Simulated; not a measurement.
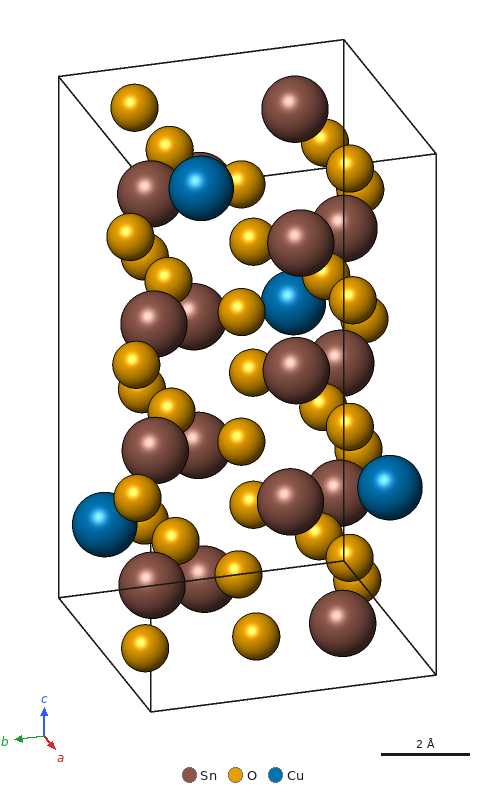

The crystal in a spheres-only representation, seen from a general direction. The parallelepiped is the drawn cell (a repeat of the simulation cell).

The structure is one of CuSn$_{8}$O$_{16}$. Within 0.01 Å the space group is I-4 (No. 82), body-centred tetragonal. In the cell are 2 Cu, 16 Sn, 32 O, which makes 2 formula units. About every Sn there are six O in a distorted octahedral arrangement at about 2.0 to 2.2 Å. Each Cu has four O at about 2.0 Å. Not all metal-metal contacts are counted.

Its origin is a structure listed in the Materials Project, repeated into a supercell with a point defect put in. The atoms were relaxed in a fixed cell with DFT PBE, scalar-relativistic, plane waves, PAW.

Time and hardware: the PBE relaxation behind this (25 atoms in its input) needed 2.9 min of wall time on 4 threads of Intel Xeon Platinum 8488C (Sapphire Rapids), with a peak memory of 1.8 GiB. The host was shared, and the program was a development build.
